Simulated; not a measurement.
The calculation's input:

```
crystal:
  lattice:
    - [4.6289547859, 0.0, 0.0]
    - [0.0, 9.6087998337, 0.0]
    - [0.0, 0.0, 2.9954281795]
  atoms:
    - { symbol: Al, position: [0.4125503615, 0.3303355301, 0.5] }
    - { symbol: Al, position: [0.5826349499, 0.6687357749, 0.5] }
    - { symbol: Al, position: [0.9173650501, 0.1687357749, 0.0] }
    - { symbol: Al, position: [0.0874496385, 0.8303355301, 0.0] }
    - { symbol: O, position: [0.732792625, 0.2224956983, 0.5] }
    - { symbol: O, position: [0.021285935, 0.0017769016, 0.0] }
    - { symbol: O, position: [0.767207375, 0.7224956983, 0.0] }
    - { symbol: O, position: [0.232500361, 0.2772935993, 0.0] }
    - { symbol: O, position: [0.267499639, 0.7772935993, 0.5] }
    - { symbol: O, position: [0.478714065, 0.5017769016, 0.5] }
basis:
  ecutwfc: 500
kpoints:
  mp_grid: { grid: [6, 4, 8] }
hamiltonian:
  xc: r2scan
scf:
  occupations: { method: gaussian, width: 0.05 }
output:
  forces: true
  stress: true
  eigenvalues: true
  write_density: true
  write_potential: true
  elf: true
  volumetric_format: npy
```

Run with:

```sh
dft run input.yaml --threads 2 --pin off --max-ram 5120MiB --backend cpu --events-out ev --progress --plain --runs-dir out
```

Below, planes, directions and counts refer to the conventional cell (a = 3.00 Å, b = 4.63 Å, c = 9.61 Å, α = 90.00°, β = 90.00°, γ = 90.00°).

Space group Pmn2₁; a cell that goes back to a database of computed crystals (as listed there, or changed since), not necessarily the ambient phase.

Computed with DFT r2SCAN, scalar-relativistic, plane waves, PAW.

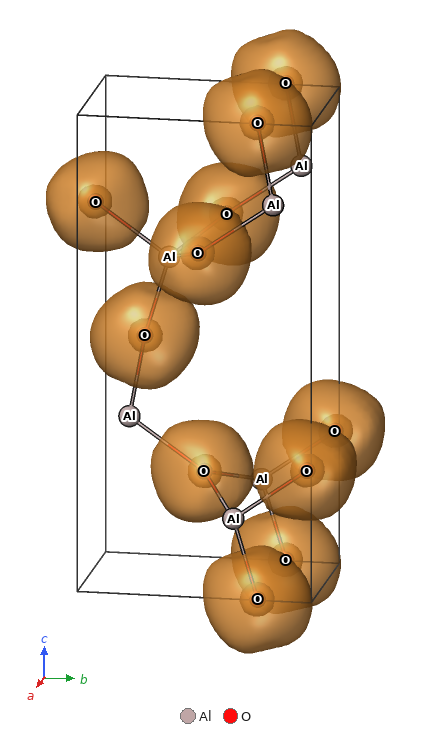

Al2O3. Isosurface of the electron localisation function at 0.65 (orange), seen slightly off an axis. Only the valence region is drawn (cores and ρ < 0.01 e/Å³ removed). Sticks mark near contacts.

In a PAW calculation such maps are meaningful between the atoms, not at the nuclei.

Identify the bonds, lone pairs and shells in this picture.

Answer. The ELF exceeds this value in six regions on O in which the atom's valence shell and bonds are merged, counted in one cell of 10 atoms. Any copies at cell faces, edges or corners count once. Along the contacts the grid gives the following. Al–O (1.67 Å): the ELF peaks at about 0.85 in the valence shell of O, 0.6 Å from its nucleus, and is about 0.80 at the midpoint. Al–O (1.79 Å): the ELF peaks at about 0.85 in the valence shell of O, 0.7 Å from its nucleus, and is about 0.85 at the midpoint.

Metal or insulator at this level of theory?

Answer. It is gapped, with a Kohn–Sham gap of 4.1 eV at the computed k-points (the band edges may lie off the mesh, which would make the gap smaller).

The r2SCAN single point behind this (10 atoms in its input) took 33 s of wall time on 2 threads of Intel Xeon Platinum 8259CL (Skylake/Cascade Lake), with a peak memory of 0.76 GiB. The host was shared, and the program was a development build.
